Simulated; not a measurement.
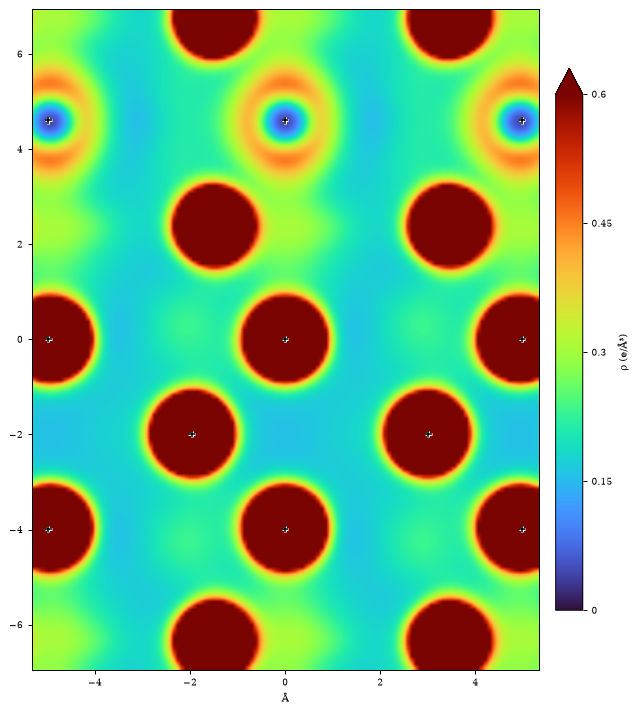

The valence pseudo-density on a plane through atoms (crosses mark nuclei in the plane).

These are results of DFT PBEsol, scalar-relativistic, plane waves, PAW, not measurements.

Candidates:
A. TiO, a = 2.82 Å, b = 2.82 Å, c = 5.46 Å, α = 90.00°, β = 90.00°, γ = 120.00°. Space group P6₃/mmc; a cell that goes back to a database of computed crystals (as listed there, or changed since), not necessarily the ambient phase; computed without spin polarisation.
B. Ti5Si, a = 4.98 Å, b = 4.98 Å, c = 13.20 Å, α = 90.00°, β = 90.00°, γ = 120.00°. Space group R32; a cell that goes back to a database of computed crystals (as listed there, or changed since), not necessarily the ambient phase; computed without spin polarisation.

**Which candidate gave the map?**

Candidate B: Ti5Si on the (100) plane of the conventional cell, which holds Ti and Si. Ti–Ti (2.80 Å): ρ is about 0.19 e/Å³ halfway.

Cost: of two timed runs behind this (PBEsol single point; inputs of 4 to 6 atoms), the shorter took 2.5 s of wall time and the longer 48 s, on 2 threads of Arm Neoverse V2. The hosts were shared with other jobs. The program was a development build.
